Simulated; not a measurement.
The structure in question:

```cif
data_structure
_symmetry_space_group_name_H-M 'P 63 m c'
_symmetry_Int_Tables_number 186
_cell_length_a 3.7791
_cell_length_b 3.7791
_cell_length_c 6.2597
_cell_angle_alpha 90.000
_cell_angle_beta 90.000
_cell_angle_gamma 120.000
_cell_volume 77.42
loop_
_atom_site_label
_atom_site_type_symbol
_atom_site_symmetry_multiplicity
_atom_site_Wyckoff_symbol
_atom_site_fract_x
_atom_site_fract_y
_atom_site_fract_z
_atom_site_occupancy
Zn1 Zn 2 b 0.33333 0.66667 0.00186 1
Se1 Se 2 b 0.33333 0.66667 0.37314 1
```

Interpret the file: composition, symmetry and coordination.

Answer. Composition: ZnSe. The symmetry is that of P6_3mc (No. 186), on a primitive hexagonal lattice. Prototype: wurtzite. Atoms per cell: 4 (2 Zn, 2 Se). Each Zn atom is coordinated by four Se in a tetrahedral arrangement at 2.32 Å. Se is linked to four Zn in a tetrahedral arrangement at 2.32 Å. The bonds build a three-dimensional framework.

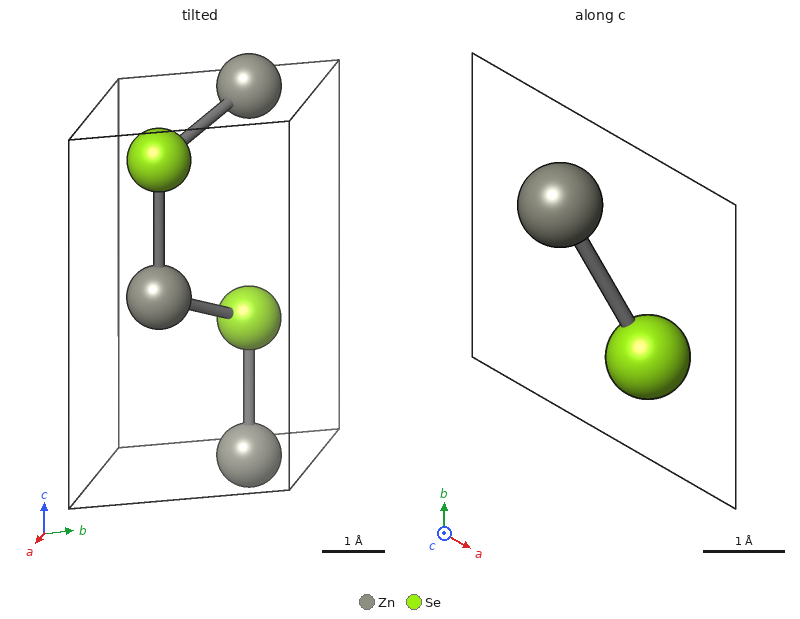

View slightly off an axis and along the c axis, drawn as a ball-and-stick model. The frame is the conventional unit cell; atoms at its boundary are shown with their periodic copies.

The model was built from a structure listed in the Materials Project. It was relaxed with DFT r2SCAN, scalar-relativistic, plane waves, PAW under a constraint or pressure on the cell, so some stress remains.

At this level of theory the cell isn't at rest (compressed, at 15 GPa), so its distances can differ from those at equilibrium, the more so the softer the solid.

The run behind this (4 atoms in its input) took 85 s of wall time on one thread of Intel Xeon 6975P-C (Granite Rapids), with a peak memory of 0.66 GiB. Command: `dft run input.yaml --threads 1 --pin off --max-ram 2560MiB --backend cpu --events-out ev --progress --plain --runs-dir out`. The host was shared with other jobs. The program was a development build.
